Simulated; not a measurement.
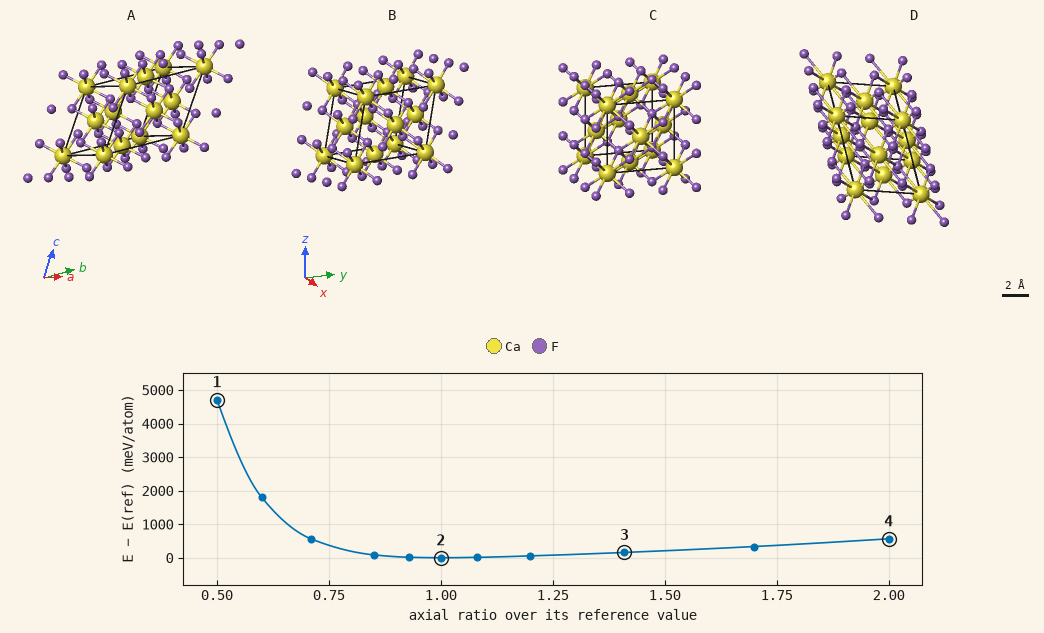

Solid CaF$_{2}$ (Fm-3m): the ratio of the cell's length along [111] to its lengths across, counted as 1 for the reference, is changed at fixed volume (a trigonal path), with the atoms kept at their fractional coordinates. x, y and z are the Cartesian axes of the input. The frames are shuffled; the numbered points of the plot belong to them. Style: ball-and-stick. Shown: the conventional cell (4 times the calculation's cell), slightly off an axis. Lengths and directions refer to the drawn axes.

Theory: DFT r2SCAN, scalar-relativistic, plane waves, PAW. Settings: plane-wave cutoff 500 eV; k-point mesh 8 × 8 × 8; occupations gaussian; smearing width 0.05 eV; no spin polarisation. Energies (free energies at the smearing named) are counted from the cell as listed in its source, which wasn't relaxed.

Match the frames to the points.

Answer. Point 1 is frame D (the relative ratio 0.50, 4712 meV/atom); 2 is frame C (the relative ratio 1.00, 0 meV/atom); 3 is frame B (the relative ratio 1.41, 158 meV/atom); 4 is frame A (the relative ratio 2.00, 565 meV/atom). The lowest computed point lies at the relative ratio 1.00 (0 meV/atom). The end points stand at 4712 meV/atom (0.50) and 565 meV/atom (2.00). The unrelaxed reference is under a pressure of −1.1 GPa. The distortion takes the space group from Fm-3m to R-3m. At the relative ratio 2.00 the cell of the drawing goes a 5.463 → 6.131 Å, b 5.463 → 6.131 Å, c 5.463 → 6.131 Å, α 90.0° → 60.0°, β 90.0° → 60.0°, γ 90.0° → 60.0°.

Time and hardware: 11 of the runs behind this (r2SCAN single point; inputs of 3 atoms) took 3.5 to 7.3 s of wall time each (median 6.3 s), on one thread of Arm Neoverse V2 (where recorded). Some hosts were shared, so the times are rough. The program was a development build.
